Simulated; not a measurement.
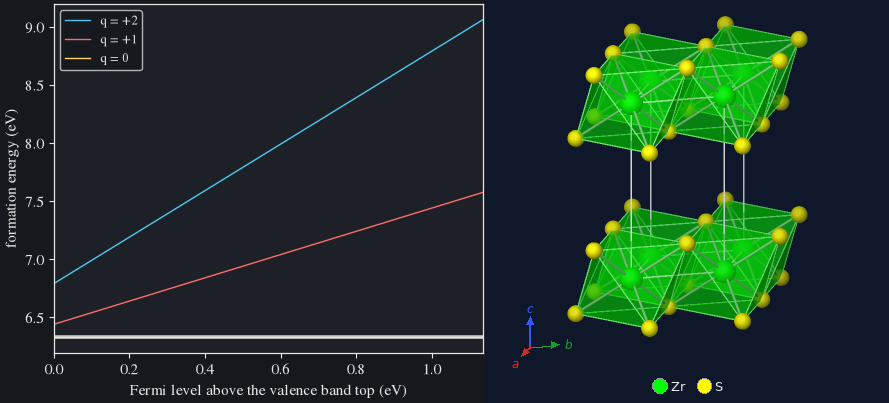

The figure shows the formation energy of each charge state against the Fermi level for substitution (removed Zr, added S) in ZrS₂. The thick line follows the lowest charge state; the axis spans the host's computed gap. The cell is drawn beside the plot.

Starting cell:
```
CELL_PARAMETERS angstrom
3.68520 0.00000 0.00000
-1.84260 3.19150 0.00000
0.00000 0.00000 6.75790
ATOMIC_POSITIONS crystal
Zr 0.00000 0.00000 0.00000
S 0.66667 0.33333 0.78570
S 0.33333 0.66667 0.21430
```

How it was computed, with an electronic-structure code: charge states of a point defect in a periodic supercell, each relaxed, energies over the elements' standard states with the Fermi level at the host's valence band top, point-charge and potential alignment terms added, no band filling term, levels over that top; plane waves with PAW datasets; energies extrapolated to zero smearing. Level: PBE, allowed.

```csv
setting,value
host atoms in supercell,36
wave cutoff,420 eV
k mesh,2×2×2
occupations,Gaussian
smearing width,0.01 eV
k shift,"(0.5, 0.5, 0.5) (mesh steps)"
start displacement,0.05 Å
defect kind,substitution
removed element,Zr
added element,S
defect place,"(0, 0, 0) (fraction of the host cell vector)"
host gap,1.135 eV
static dielectric xx yy zz,"(53.02, 53.02, 3.73)"
```

**Where do the charge transition levels lie?**

Of the charges run, 0 is the lowest at every Fermi level in the gap, so no transition level between them lies inside it.

**Which charge is stable in p-type, intrinsic and n-type conditions?**

Of the charges run, the lowest is 0 at the valence band top, 0 at mid-gap and 0 at the conduction band bottom, 1.14 eV higher.

Keep in mind: a crossing between the sampled k points may be missed; bands overlap; charged cell in a neutralising background; coarse k mesh; narrow smearing for a metal; no spin polarisation, a magnetic state may lie lower; random start near the defect, other minima possible; small supercell; starting moments lost.

The computed values:

```
charge  formation energy with the Fermi level at the valence band top (eV)
    +2                                                                6.79
    +1                                                                6.44
     0                                                                6.33
```

Wall times with 36 atoms in the input: PBE single point, 2.4 s on 4 threads of AMD EPYC 9R45 (Zen 5); PBE relaxation (3 runs), 5 to 11 min each on 4 threads of Intel Xeon at 2.5 GHz (Skylake/Cascade Lake). Launch command: `dft run input.yaml --threads 4 --pin off --max-ram 10240MiB --backend cpu --events-out ev --progress --plain --runs-dir out`. The times give a sense of scale, and aren't a controlled comparison. The machines were shared, and the program was a development build.
